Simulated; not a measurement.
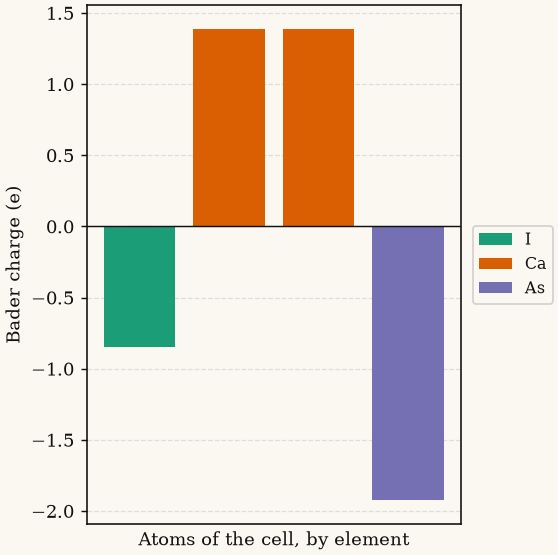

Bader charges of the atoms (positive: electrons lost).

This input was run:

```
crystal:
  lattice:
    - [2.1999771334, 1.2701573902, 7.5033480813]
    - [-2.1999771334, 1.2701573902, 7.5033480813]
    - [0.0, -2.5403147804, 7.5033480813]
  atoms:
    - { symbol: Ca, position: [0.2309613505, 0.2309613505, 0.2309613505] }
    - { symbol: Ca, position: [0.7690386495, 0.7690386495, 0.7690386495] }
    - { symbol: As, position: [0.5, 0.5, 0.5] }
    - { symbol: I, position: [0.0, 0.0, 0.0] }
basis:
  ecutwfc: 420
kpoints:
  mp_grid: { grid: [6, 6, 6] }
  band_path:
    path:
      - [[0.0, 0.0, 0.0], [0.5, 0.5, 0.5], [0.8142298, 0.1857702, 0.5]]
      - [[0.5, -0.1857702, 0.1857702], [0.5, 0.0, 0.0], [0.0, 0.0, 0.0], [0.3428851, -0.3428851, 0.0]]
      - [[0.6571149, 0.0, 0.3428851], [0.5, 0.0, 0.5], [0.0, 0.0, 0.0]]
    npoints: 14
hamiltonian:
  xc: pbesol
scf:
  occupations: { method: gaussian, width: 0.02 }
  n_extra_bands: 10
output:
  forces: true
  stress: true
  eigenvalues: true
  populations: true
  dos: { projected: true, de: 0.02, nscf_kmesh: { grid: [9, 9, 9] } }
  bader: true
  write_density: true
  write_potential: true
  elf: true
  volumetric_format: npy
```

Launched with:
```bash
dft run input.yaml --threads 1 --pin off --max-ram 2560MiB --backend cpu --events-out ev --progress --plain --runs-dir out
```

Question: Which way does charge flow, and how much?

Answer: The Bader charges are Ca +1.39 e, I −0.85 e and As −1.93 e. Summed over the cell, Ca gives up most (2.8 e) and As takes most (1.9 e).

Run time: the PBEsol single point behind this (4 atoms in its input) took 58 s of wall time on one thread of Arm Neoverse V1, with a peak memory of 0.52 GiB. The host was shared, so the time is rough. The program was a development build.
